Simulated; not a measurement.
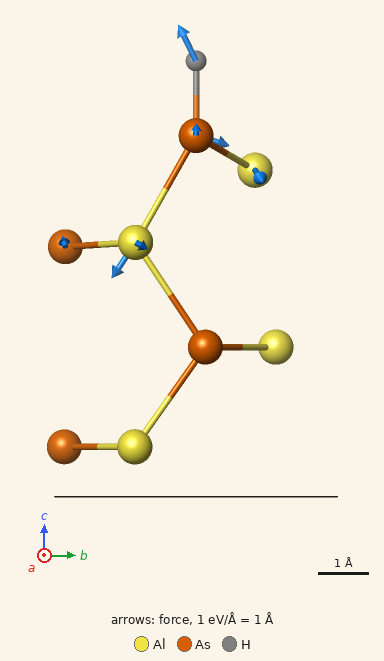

Starting geometry of a slab of composition Al₈As₈H (cut from the F-43m phase) with the computed forces as blue arrows. The picture is a ball-and-stick view of the cell of the calculation, outlined in the plane, without the vacuum (origin shifted), seen along the a axis.

Case: H put at a top As site. The slab is the (1 1 0) face of AlAs with H on it. 8 atoms are held fixed.

All numbers below come from DFT PBE+D3(BJ), scalar-relativistic, plane waves, PAW.

Input file:
```yaml
crystal:
  lattice:
    - [8.0103882425, 0.0, 0.0]
    - [0.0, 5.6641998462, 0.0]
    - [0.0, 0.0, 25.0077911819]
  atoms:
    - { symbol: Al, position: [0.25, 0.5, 0.339894073] }
    - { symbol: Al, position: [0.75, 0.5, 0.339894073] }
    - { symbol: As, position: [0.5, 0.25, 0.339894073] }
    - { symbol: As, position: [0.0, 0.25, 0.339894073] }
    - { symbol: Al, position: [0.5, 0.0, 0.419972999] }
    - { symbol: Al, position: [0.0, 0.0, 0.419972999] }
    - { symbol: As, position: [0.75, 0.75, 0.419972999] }
    - { symbol: As, position: [0.25, 0.75, 0.419972999] }
    - { symbol: Al, position: [0.75, 0.5026793545, 0.5040166171] }
    - { symbol: Al, position: [0.25, 0.5026793545, 0.5040166171] }
    - { symbol: As, position: [0.0, 0.2538553376, 0.500533206] }
    - { symbol: As, position: [0.5, 0.2538553376, 0.500533206] }
    - { symbol: Al, position: [0.0, -0.0737321271, 0.5619772571] }
    - { symbol: Al, position: [0.5, -0.0737321271, 0.5619772571] }
    - { symbol: As, position: [0.25, 0.7170807001, 0.5897094335] }
    - { symbol: As, position: [0.75, 0.7170807001, 0.5897094335] }
    - { symbol: H, position: [0.75, 0.7170807001, 0.6496907404], spin: 1.0 }
basis:
  ecutwfc: 420
kpoints:
  mp_grid: { grid: [4, 5, 1] }
hamiltonian:
  xc: pbe
  dispersion: d3bj
scf:
  occupations: { method: gaussian, width: 0.05 }
output:
  forces: true
  eigenvalues: true
  populations: true
  write_density: true
  write_potential: true
  elf: true
  volumetric_format: npy
magnetization:
  spin_polarized: true
relax:
  adjacent_minimum: "off"
  f_tol: 0.03
  max_steps: 70
  constraints: [{ sites: [0, 1, 2, 3, 4, 5, 6, 7] }]
efield:
  axis: 3
  dipole_correction: true
  ramp_width: 0.04
```

Launched with:
```bash
dft run input.yaml --threads 4 --pin off --max-ram 10240MiB --backend cpu --events-out ev --progress --plain --runs-dir out
```

Is this structure relaxed? If not, where do the atoms go?

Answer. It isn't relaxed: the largest force vector, on Al9, is 0.87 eV/Å. The final displacements have little in common with the starting forces (cosine between the two patterns 0.25). H17 moves most: 0.98 Å at 49° to the normal (−c side). Largest moves by element: H 0.98 Å, As 0.38 Å, Al 0.23 Å. The cell doesn't change. Near-neighbour distances that change, for instance: As7–Al9 2.526 → 2.463 Å, Al10–As15 2.463 → 2.525 Å, As8–Al10 2.526 → 2.477 Å, Al13–As15 2.428 → 2.388 Å. Bond angles that change, for instance: Al9–As16–H17 150.5° → 100.1°, Al13–As16–Al14 111.1° → 130.9°, Al13–As15–Al14 111.1° → 96.4°. The energy falls by 0.546 eV per cell of the calculation in 8 accepted moves (9 points after the start). Largest force component left free by the constraints: 0.73 eV/Å at the start, 0.005 eV/Å at the end. The line search rejected the trial step at point 6 of the run, counted from 0. Cost: 8.3 min on 4 threads of Intel(R) Xeon(R) 6975P-C (Granite Rapids), with other jobs on the host, peak memory 3.1 GiB.

Limits of the set-up: the periodic images lie only 5.7 Å apart, so the values are limited by the cell's size.
